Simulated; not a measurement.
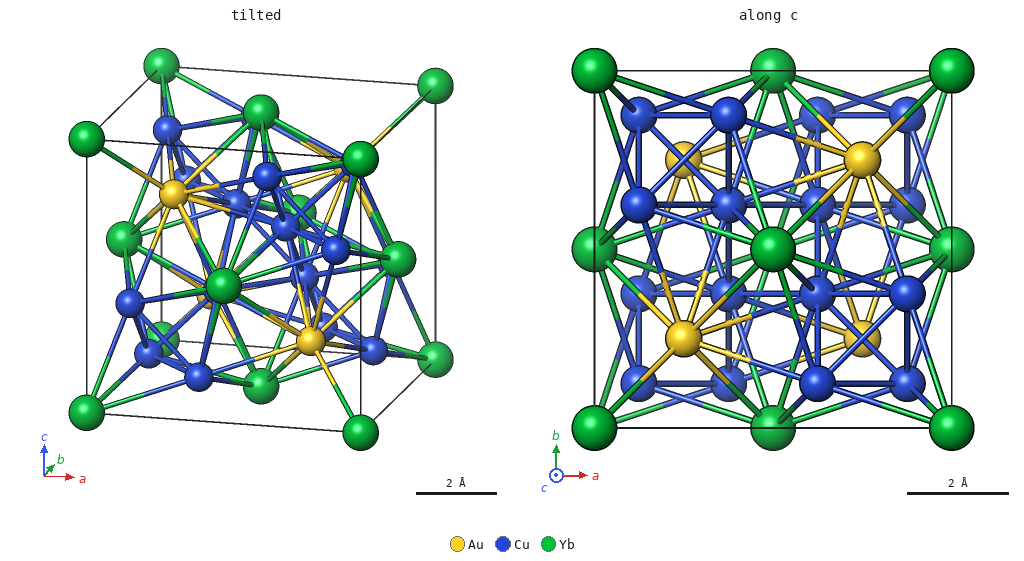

Shown here is a ball-and-stick view of the crystal, taken slightly off an axis and along the c axis. Atoms at the boundary of the conventional unit cell (the box) are drawn once for each face, edge or corner they touch.

YbCu4Au, space group F-43m (No. 216), a = 7.141 Å, b = 7.141 Å, c = 7.141 Å, α = 90.00°, β = 90.00°, γ = 90.00°. The cell started as a structure listed in the Materials Project. Earlier steps of the study, as a rule a relaxation of our own, may have changed the cell and positions, so they can lie some per cent off the listed ones. An electronic-structure calculation with the program was run on it.

This one geometry was computed with an electronic-structure code (DFT, plane waves, PAW) at four levels of theory: r2SCAN, PBEsol, PBE with spin-orbit coupling and LDA.

> Which level gives the highest pressure at this volume, and what does that say about its equilibrium volume?

Highest: PBE with spin-orbit coupling (-0.7 GPa), which points to the largest equilibrium volume. Lowest, with the smallest volume: LDA (-11.2 GPa). Levels within 0.5 GPa of each other can't be told apart.

> How does the band gap change with the level of theory?

All levels give a metal.

> Collect the results in a table.

| level | cutoff (eV) | k-mesh of the run's cell | gap (eV) | pressure (GPa) |
| --- | --- | --- | --- | --- |
| r2SCAN | 500 | 8×8×8 | metal | -4.4 |
| PBEsol | 420 | 8×8×8 | metal | -6.7 |
| PBE with spin-orbit coupling | 420 | 8×8×8 | metal | -0.7 |
| LDA | 420 | 8×8×8 | metal | -11.2 |

Gaps are taken on the k-mesh or band path of each run.

Wall-clock times with 6 atoms in the input: LDA single point, 8.6 s; PBEsol single point, 8.6 s; r2SCAN single point, 23 s; PBE single point with spin-orbit coupling, 92 s. They ran on 4 threads of Arm Neoverse V2. Launch command: `dft run input.yaml --threads 4 --pin off --max-ram 7168MiB --backend cpu --events-out ev --progress --plain --runs-dir out`. The times give a sense of scale, and aren't a controlled comparison. The hosts were shared with other jobs. The program was a development build.
